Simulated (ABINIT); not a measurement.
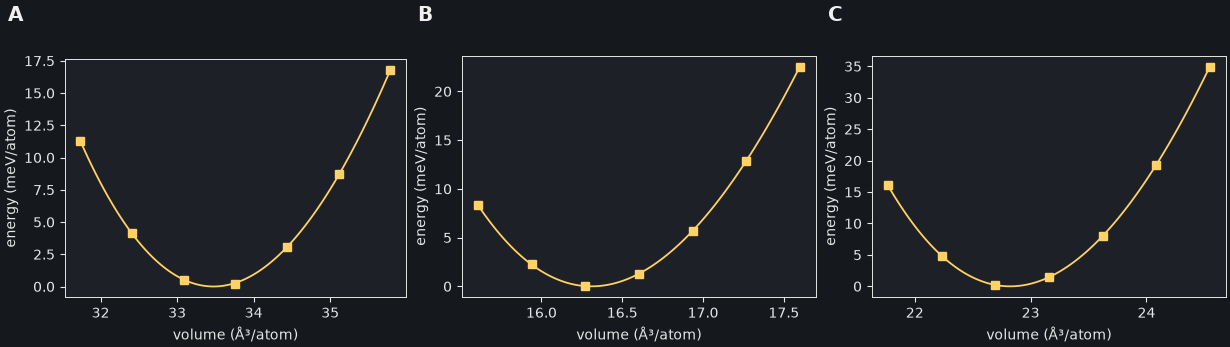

Each panel shows the energy against volume for one of these solids: Al, Fm-3m (No. 225); HfS₂, P-3m1 (No. 164); MgTe, F-43m (No. 216).

Method: plane-wave DFT, no spin polarisation; energies at scaled volumes of the given cell, shape and fractions fixed, counted from the fit's minimum, third-order Birch-Murnaghan fit (ABINIT 10.8.3). Level: WC.

Question: Match the panels to the solids.

Answer: A is MgTe (energy from 0.23 meV/atom to 16.79 meV/atom, V0 33.48 Å³/atom, B0 37.1 GPa); B is Al (energy from 0.01 meV/atom to 22.55 meV/atom, V0 16.31 Å³/atom, B0 81.4 GPa); C is HfS₂ (energy from 0.22 meV/atom to 34.94 meV/atom, V0 22.82 Å³/atom, B0 97.4 GPa).

For Al, limits of the calculation: pressures at fixed basis lie under the slope of the energies.

For HfS₂, limits of the calculation: pressures at fixed basis lie under the slope of the energies; the atomic fractions, and in a volume scan the shape, are frozen while scaling, which makes layered, chain and framework solids too stiff.

For MgTe, limits of the calculation: pressures at fixed basis lie under the slope of the energies.

Cost: 3 timed runs behind this (WC equation of state) took 20 s to 8.7 min of wall time each, on one thread of Arm Neoverse V1 or Arm Neoverse V2. Launch command: `abinit run.abi > log 2>&1`. The hosts were shared with other jobs, which can slow a run.
